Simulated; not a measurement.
System: ZnPt, space group P4/mmm (No. 123).

Starting cell:
```cif
data_structure
_symmetry_space_group_name_H-M 'P 1'
_symmetry_Int_Tables_number 1
_cell_length_a 2.8640
_cell_length_b 2.8640
_cell_length_c 3.5100
_cell_angle_alpha 90.000
_cell_angle_beta 90.000
_cell_angle_gamma 90.000
_cell_volume 28.79
loop_
_atom_site_label
_atom_site_type_symbol
_atom_site_fract_x
_atom_site_fract_y
_atom_site_fract_z
_atom_site_occupancy
Zn1 Zn 0.50000 0.50000 0.50000 1
Pt1 Pt 0.00000 0.00000 0.00000 1
```

How it was computed, with an electronic-structure code: periodic Kohn-Sham DFT of a crystal at fixed atoms, scaled to the stated factor times the given cell; pressure positive in compression, energy less spherical unpolarised free atoms. Level: PBEsol.

- method: all-electron LAPW
- relativity: scalar
- k mesh: 11×11×9
- occupations: Fermi–Dirac
- smearing width: 0.05 eV
- basis error target: 0.25 (meV/atom)
- nucleus: Gaussian

V(given) is 14.40 Å³/atom.

Predict the energy less free atoms and pressure against V/V(given). The V/V(given) takes the values 0.96, 0.99, 1.02, 1.06.

The energy less free atoms rises from −4.8437 eV/atom at V/V(given) 0.96 to −4.7801 eV/atom at 1.06. The pressure falls from 2.0 GPa at V/V(given) 0.96 to −14.4 GPa at 1.06, and changes sign near 0.97.

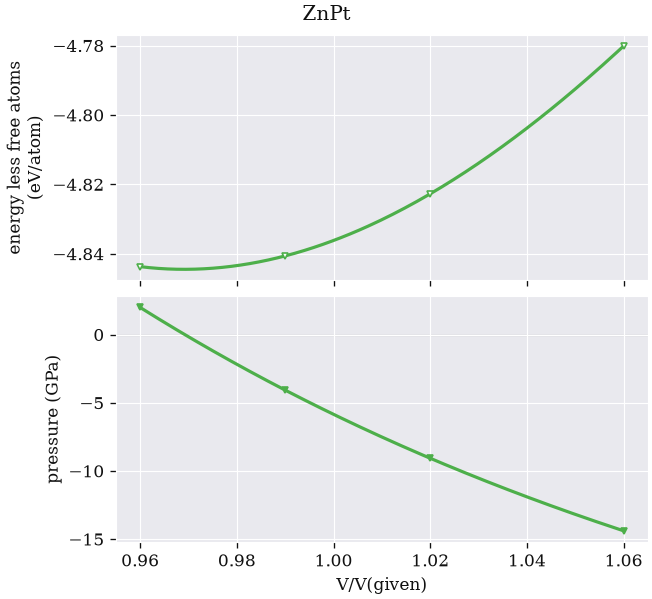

Caveats: no spin-orbit coupling on heavy atoms; the atomic fractions, and in a volume scan the shape, are frozen while scaling, which makes layered, chain and framework solids too stiff.

Time and hardware: 4 timed runs behind this (inputs of 2 atoms) took 33 to 56 s of wall time each, on one thread of Intel Xeon Platinum 8488C (Sapphire Rapids). Launch command: `dft run input.yaml --threads 1 --pin off --max-ram 3072MiB --backend cpu --events-out ev --progress --plain --runs-dir out`. The hosts were shared, and the program was a development build.
